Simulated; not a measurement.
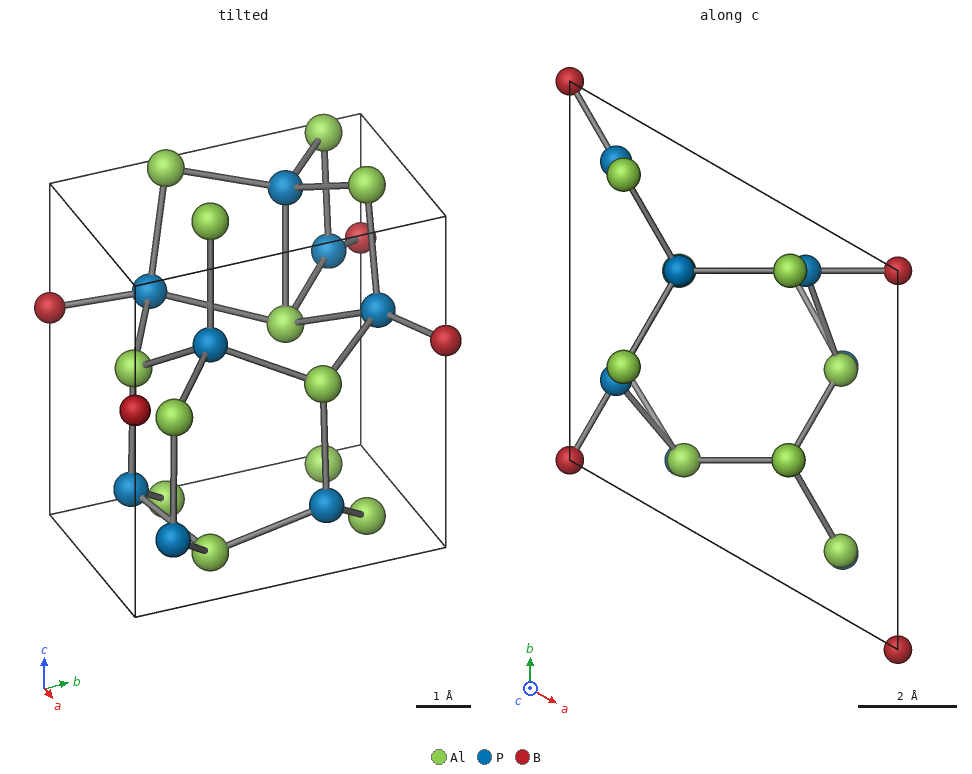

We look at a ball-and-stick model of the crystal slightly off an axis and along the c axis. Thin lines show the conventional unit cell, with boundary atoms drawn in all their periodic places. Cell: a = 7.775 Å, b = 7.775 Å, c = 6.381 Å, α = 90.00°, β = 90.00°, γ = 120.00°.

Caption:

Formula: Al8BP8. The lattice is primitive hexagonal and the space group P3m1 (No. 156). Counting shared atoms by their share gives 8 Al, 1 B, 8 P, or 17 atoms. Each Al has four P at about 2.3 to 2.7 Å. The B atoms are each bonded to three P in a trigonal planar arrangement at about 1.9 Å. With all contacts inside bonding distance counted, the coordination numbers are P 4 to 5 (mean 4.4). The bonds build a three-dimensional framework.

The cell started as a structure listed in the Materials Project, repeated into a supercell with a point defect put in. The atoms were relaxed in a fixed cell with DFT PBE, scalar-relativistic, plane waves, PAW.

Time and hardware: the PBE relaxation behind this (17 atoms in its input) needed 3 min of wall time on 4 threads of Intel Xeon at 2.5 GHz (Skylake/Cascade Lake), with a peak memory of 0.51 GiB. The host was shared, and the program was a development build.
